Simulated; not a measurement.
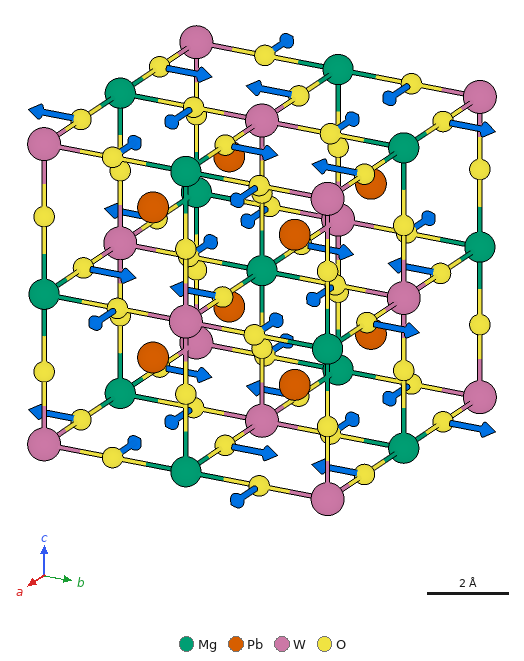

The lowest optical mode of a crystal of MgPb$_{2}$WO$_{6}$, space group Fm-3m (No. 225), at the zone centre. The blue arrows give the relative displacements of the atoms. Style: ball-and-stick. Shown: the conventional cell (4 times the calculation's cell), from a free direction. Lengths and directions refer to the drawn axes. Only the shorter bonds are drawn.

Level of theory: DFT PBEsol, scalar-relativistic, plane waves, PAW.

The input:
```yaml
crystal:
  lattice:
    - [0.0, 3.9740895117, 3.9740895117]
    - [3.9740895117, 0.0, 3.9740895117]
    - [3.9740895117, 3.9740895117, 0.0]
  atoms:
    - { symbol: Mg, position: [0.5, 0.5, 0.5] }
    - { symbol: Pb, position: [0.75, 0.75, 0.75] }
    - { symbol: Pb, position: [0.25, 0.25, 0.25] }
    - { symbol: W, position: [0.0, 0.0, 0.0] }
    - { symbol: O, position: [0.7584980806, 0.2415019194, 0.7584980806] }
    - { symbol: O, position: [0.2415019194, 0.2415019194, 0.7584980806] }
    - { symbol: O, position: [0.7584980806, 0.7584980806, 0.2415019194] }
    - { symbol: O, position: [0.7584980806, 0.2415019194, 0.2415019194] }
    - { symbol: O, position: [0.2415019194, 0.7584980806, 0.2415019194] }
    - { symbol: O, position: [0.2415019194, 0.7584980806, 0.7584980806] }
basis:
  ecutwfc: 420
kpoints:
  mp_grid: { grid: [6, 6, 6] }
hamiltonian:
  xc: pbesol
scf:
  occupations: { method: gaussian, width: 0.05 }
output:
  eigenvalues: true
phonons:
  method: fd
  supercell: [1, 1, 1]
  amplitude: 0.02
  eigenvectors: true
  dielectric: false
```

Run as
```bash
dft run input.yaml --threads 2 --pin off --max-ram 5120MiB --backend cpu --events-out ev --progress --plain --runs-dir out
```

Frequencies are those without the non-analytic (LO–TO) term.

Question: Is the structure stable against all modes at this point?

Answer: No. This is the T₁g mode (triply degenerate; one member of the set is drawn) at 135i cm⁻¹, the lowest optical level, silent by symmetry (neither infrared- nor Raman-active). The Mg and Pb and W atoms stay at rest; atoms of one kind move against one another, with no net shift of their sublattice. The frequency is imaginary, so the structure is unstable against this distortion. Freezing in the drawn pattern lowers the space group from Fm-3m to I4/m (No. 87). In all, 2 levels are unstable: T₁g 135i cm⁻¹, T₁u 63i cm⁻¹.

Timing: the PBEsol phonon run behind this took 58 s of wall time on 2 threads of Arm Neoverse V2, with a peak memory of 0.66 GiB. The host was shared with other jobs. The program was a development build.
